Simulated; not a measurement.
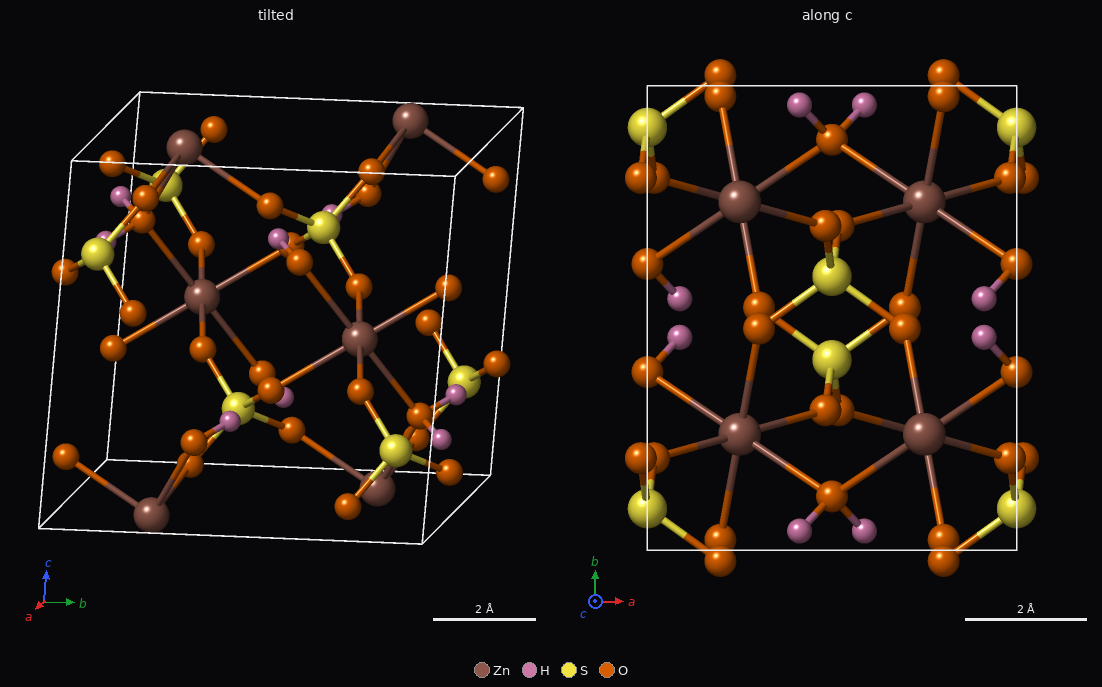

View slightly off an axis and along the c axis, drawn as a ball-and-stick model. The frame is the conventional unit cell; atoms at its boundary are shown with their periodic copies.

ZnH$_{2}$SO$_{5}$, space group C2/c (No. 15), a = 6.822 Å, b = 7.712 Å, c = 7.496 Å, α = 90.00°, β = 116.11°, γ = 90.00°. Starting structure: a structure listed in the Materials Project. Earlier steps of the study, as a rule a relaxation of our own, may have changed the cell and positions, so they can lie some per cent off the listed ones. It went into a calculation with the program.

This one geometry was computed with an electronic-structure code (DFT, plane waves, PAW) at four levels of theory: HSE06, r2SCAN, PBE0 and PBE. It was relaxed beforehand with r2SCAN.

**Which level gives the highest pressure at this volume, and what does that say about its equilibrium volume?**

Highest: PBE (6.2 GPa), which points to the largest equilibrium volume. Lowest, with the smallest volume: HSE06 (-0.2 GPa), r2SCAN (0.0 GPa) and PBE0 (-0.4 GPa). Levels within 0.5 GPa of each other can't be told apart.

**How does the band gap change with the level of theory?**

PBE: a gap of 4.61 eV, direct; r2SCAN: a gap of 5.25 eV, direct; HSE06: a gap of 6.63 eV, direct; PBE0: a gap of 7.39 eV, direct.

**Collect the results in a table.**

| level | cutoff (eV) | k-mesh of the run's cell | gap (eV) | pressure (GPa) |
| --- | --- | --- | --- | --- |
| HSE06 | 420 | 4×4×2 | 6.63 | -0.2 |
| r2SCAN | 500 | 6×6×4 | 5.25 | 0.0 |
| PBE0 | 420 | 4×4×2 | 7.39 | -0.4 |
| PBE | 420 | 6×6×4 | 4.61 | 6.2 |

Gaps are taken on the k-mesh, the band path or extra points of each run.

Wall time of the runs with 18 atoms in the input: r2SCAN single point, 4 s; PBE band structure, 7.5 s; HSE06 single point, 31 s; PBE0 single point, 53 s. They ran on one NVIDIA H100 GPU, with 4 threads of AMD EPYC 7R13 (Zen 3). Each time covers all that its run computed. The hosts were shared, and the program was a development build.
